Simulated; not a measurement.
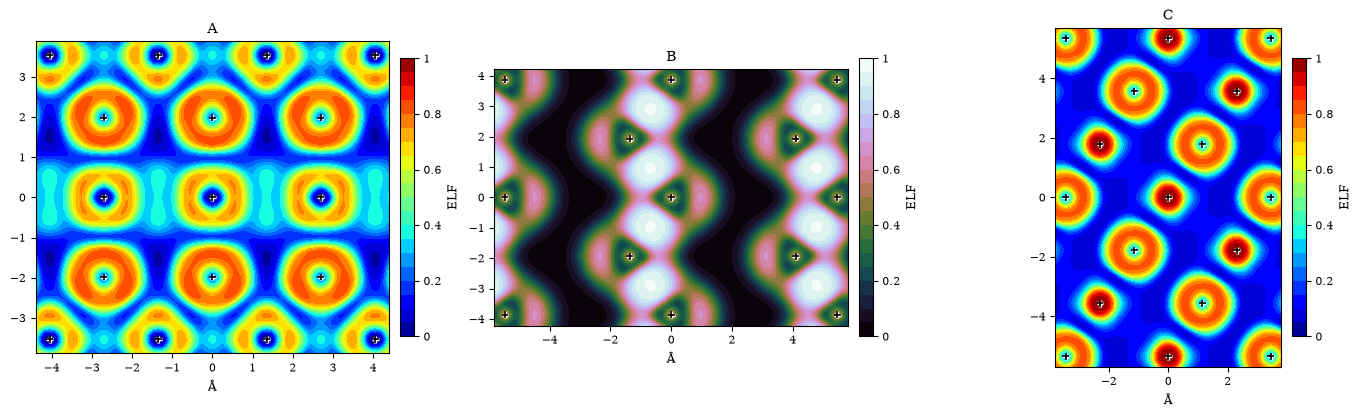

The ELF of 3 systems, each on a plane through atoms (crosses mark nuclei in the plane).

Theory: DFT PBE, scalar-relativistic, plane waves, PAW.

System 1: CoO, the (110) plane of the conventional cell. Space group R-3m; a structure from a database of computed crystals, not necessarily the ambient phase; spin-polarised.

```
Co O
1.0
     3.09069    0.00000    0.00000
    -1.54534    2.67661    0.00000
     0.00000    0.00000    6.89548
Co O
3 3
Direct
  0.00000 0.00000 0.00000
  0.66667 0.33333 0.33333
  0.33333 0.66667 0.66667
  0.33333 0.66667 0.16667
  0.00000 0.00000 0.50000
  0.66667 0.33333 0.83333
```

System 2: Si, the (101) plane of the conventional cell. Space group Fd-3m.

```yaml
crystal:
  lattice:
    - [5.46976, 0.00000, 0.00000]
    - [0.00000, 5.46976, 0.00000]
    - [0.00000, 0.00000, 5.46976]
  atoms:
    - { symbol: Si, position: [0.00000, 0.00000, 0.00000] }
    - { symbol: Si, position: [0.50000, 0.50000, 0.00000] }
    - { symbol: Si, position: [0.50000, 0.00000, 0.50000] }
    - { symbol: Si, position: [0.00000, 0.50000, 0.50000] }
    - { symbol: Si, position: [0.25000, 0.25000, 0.25000] }
    - { symbol: Si, position: [0.75000, 0.75000, 0.25000] }
    - { symbol: Si, position: [0.75000, 0.25000, 0.75000] }
    - { symbol: Si, position: [0.25000, 0.75000, 0.75000] }
```

System 3: WO$_{2}$, the (11̄0) plane of the conventional cell. Space group P4₂/mnm; started from the rutile prototype, which need not be the ambient phase.

```
CELL_PARAMETERS angstrom
4.99678 0.00000 0.00000
0.00000 4.99678 0.00000
0.00000 0.00000 2.69979
ATOMIC_POSITIONS crystal
W 0.00000 0.00000 0.00000
W 0.50000 0.50000 0.50000
O 0.28048 0.28048 0.00000
O 0.71952 0.71952 0.00000
O 0.78048 0.21952 0.50000
O 0.21952 0.78048 0.50000
```

**Match each panel to its system.**

Panel A is system 3, WO$_{2}$: the plane holds W and O. W–O (1.98 Å): the ELF peaks at about 0.85 in the valence shell of O, 0.6 Å from its nucleus, and drops to about 0.20 between the two atoms. Panel B is system 2, Si: the plane holds Si. Si–Si (2.37 Å): the ELF peaks at about 0.95 between the atoms, as expected for a covalent bond. Panel C is system 1, CoO: the plane holds Co and O. Co–O (2.12 Å): the ELF peaks at about 0.80 in the valence shell of O, 0.6 Å from its nucleus, and is about 0.15 at the midpoint: no shared electron pair shows on this line.

Cost: 3 timed runs behind this (inputs of 2 to 6 atoms) needed 8.2 to 64 s of wall time each, on 1 to 4 threads of various AMD EPYC and Intel Xeon processors. For example: PBE single point (2 atoms), 8.2 s on 4 threads; PBE cell relaxation (6 atoms), 44 s on one thread. Launch command of the longest: `dft run input.yaml --threads 1 --pin off --max-ram 2560MiB --backend cpu --events-out ev --progress --plain --runs-dir out`. This isn't a like-for-like benchmark. The hosts were shared, so the times are rough. The program was a development build.
